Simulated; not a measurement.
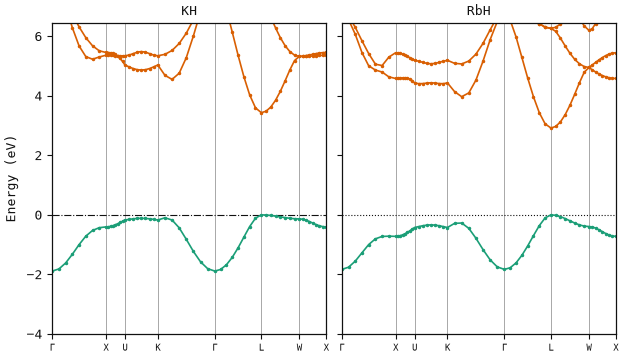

Band structures of two compounds with space group Fm-3m and 2 atoms in the cell that differ in one element, each in its own cell. Zero is the valence-band top, or the Fermi level for a metal. Method: DFT, PBE, all-electron PAW with datasets made for the crystal, scalar-relativistic, no spin polarisation.

**What does putting Rb in place of K do to the gap?**

Gaps along the path: KH 3.43 eV (direct), at 23.1 Å³ per atom; RbH 2.92 eV (direct), at 27.5 Å³ per atom. Going from K to the heavier Rb narrows the gap by 0.52 eV.

Cost: of two timed runs behind this, the shorter took 2.5 s of wall time and the longer 4 s, on one thread of Intel Xeon 6975P-C (Granite Rapids) or Intel Xeon Platinum 8488C (Sapphire Rapids). Shared hosts; development build.
